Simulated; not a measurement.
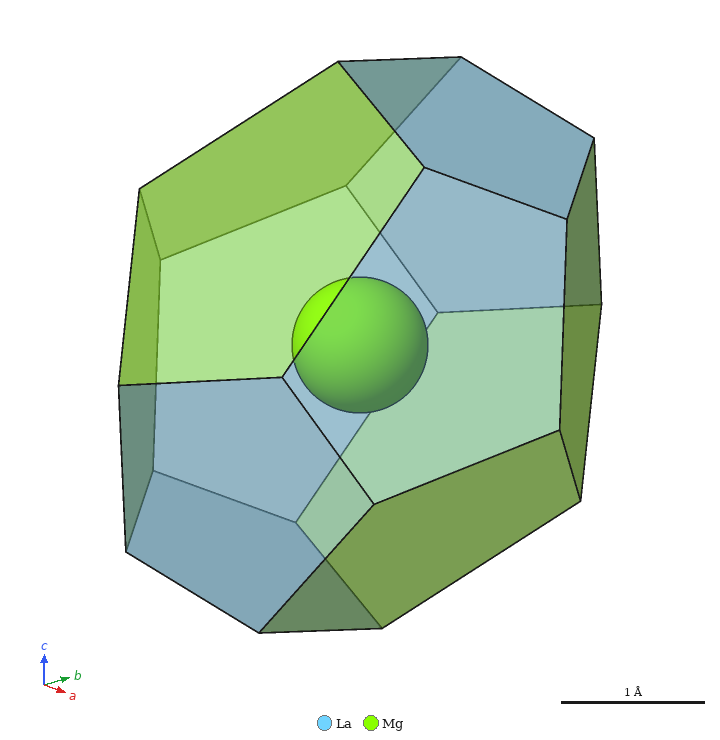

The polyhedron is the computed Voronoi (Dirichlet) cell of the central atom: each face lies in the plane that bisects the line to a neighbour. Central atom: Mg (16d) in LaMg2; faces take the colour of the neighbour behind them. Origin: coordinates from a relaxation with the program, DFT PBE, scalar-relativistic, plane waves, PAW.

LaMg2, space group Fd-3m:1 (No. 227), a = 8.788 Å, b = 8.788 Å, c = 8.788 Å, α = 90.00°, β = 90.00°, γ = 90.00°

| site | Wyckoff | x | y | z |
| --- | --- | --- | --- | --- |
| La | 8a | 0.2500 | 0.2500 | 0.2500 |
| Mg | 16d | 0.3750 | 0.8750 | 0.1250 |

How many faces does the cell have, and of which kinds?

12 faces, index ⟨0,0,12,0⟩: a pentagonal dodecahedron: the site is icosahedrally coordinated (Frank–Kasper Z12).

What is the volume of this Voronoi cell?

26.3 Å³, against a mean of 28.3 Å³ per atom in this structure.

Tabulate the neighbours by distance and solid angle.

```tsv
neighbour	faces	distance (Å)	solid angle (% of sphere)
Mg	6	3.11	61.8
La	6	3.64	38.2
```

Cost: the PBE cell relaxation behind this (6 atoms in its input) needed 27 s (wall time) on one thread of Arm Neoverse V2, with a peak memory of 0.48 GiB. The host was shared, so the time is rough. The program was a development build.
